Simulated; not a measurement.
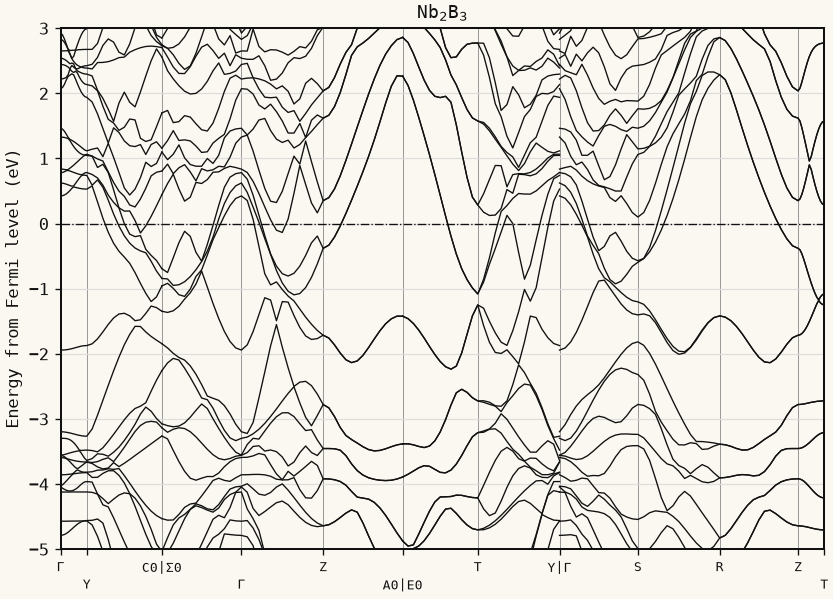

Band structure of Nb2B3, space group Cmcm (No. 63), 10 atoms in the cell. Method: DFT PBE, scalar-relativistic, plane waves, PAW, no spin polarisation, 12×12×12 k mesh, 420 eV cutoff, Gaussian smearing of 0.1 eV. Energies are counted from the Fermi level.

A metal: 4 bands cross the Fermi level along this path. Bands cross the Fermi level on Y–C0, Σ0–Γ, Γ–Z, Z–A0, E0–T, T–Y, Γ–S, S–R and R–Z, and not on Γ–Y and Z–T. At Y the nearest levels lie 1.87 eV below and 0.53 eV above the Fermi level.

Run time: the PBE single point behind this (10 atoms in its input) took 6.2 min (wall time) on one thread of Arm Neoverse V2, with a peak memory of 2 GiB. The host was shared with other jobs. The program was a development build.
